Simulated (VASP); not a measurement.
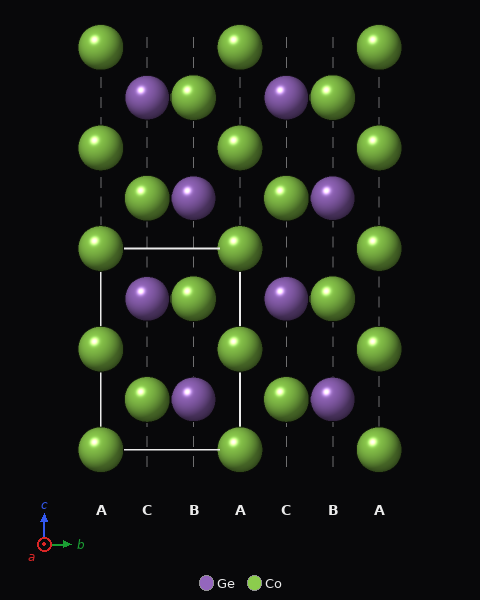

Projection along an edge of the hexagonal mesh, stacking direction c upwards. The dashed lines mark the three columns A (0, 0), B (1/3, 2/3) and C (2/3, 1/3). The sequence starts with the first layer at or above the cell's origin.

System Co2Ge; source of the atomic positions: a cell listed in the Materials Project, as set up for an electronic-structure calculation.

**Read off the stacking sequence over one period.**

Co(A) – Ge(B)+Co(C) – Co(A) – Co(B)+Ge(C) (four layers in 5.02 Å).

Timing: the PBE single point behind this (6 atoms in its input) took 13 min of wall time on one MPI rank of Intel Xeon Platinum 8175M (Skylake/Cascade Lake). The host was shared with other jobs, which can slow a run.
